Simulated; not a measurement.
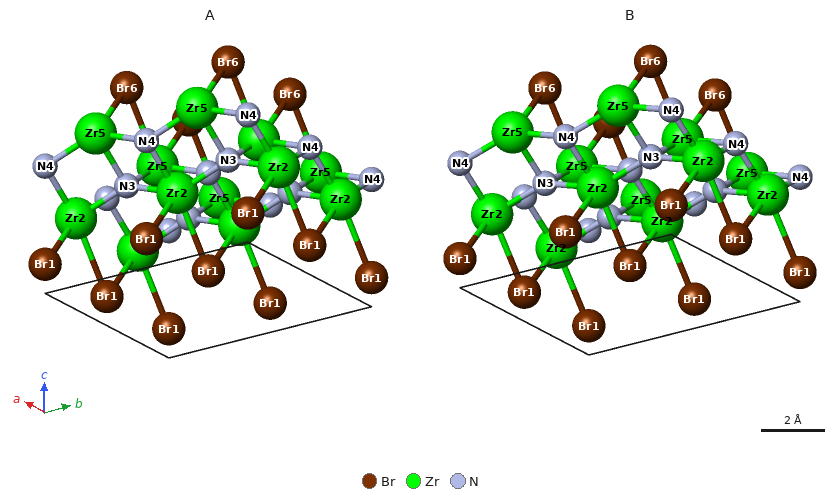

Two geometries of a slab of composition ZrBrN (cut from the Pmmn phase): one is the relaxed structure, the other was perturbed away from it. A ball-and-stick model of the 2 × 2 repeat of the cell, outlined in the plane, without the vacuum, seen from a free direction.

These are results of an electronic-structure code, DFT PBE+D3(BJ), scalar-relativistic, plane waves, PAW, not measurements. (plane-wave cutoff 420 eV; k-point mesh 8 × 8 × 1; occupations gaussian; smearing width 0.02 eV; no spin polarisation)

### Which one is perturbed?

Structure A is the perturbed one. The sheet is strained in its plane (biaxially) by −4.0 %. The atoms are relaxed. Energy change: +43.9 meV per atom. In the plane the drawn cell goes a 7.203 → 6.915 Å (−4.0 %), b 8.211 → 7.883 Å (−4.0 %). The largest moves relative to the cell and the layer's centre, 0.10 Å, are those of Br1 and Br6. Br1 goes along the normal (−c). Largest moves by element: Br 0.10 Å, Zr 0.07 Å, N 0.01 Å. Among the bonded contacts that change: N–Zr 2.143 → 2.085 to 2.125 Å, Br–Zr 2.762 → 2.738 Å. The space group stays Pmmn (No. 59).

Wall time of the runs with 6 atoms in the input, where recorded: PBE+D3(BJ) cell relaxation, 75 s; PBE+D3(BJ) relaxation, 77 s. They ran on 2 threads (processor not recorded). Each time covers all that its run computed. The program was a development build.
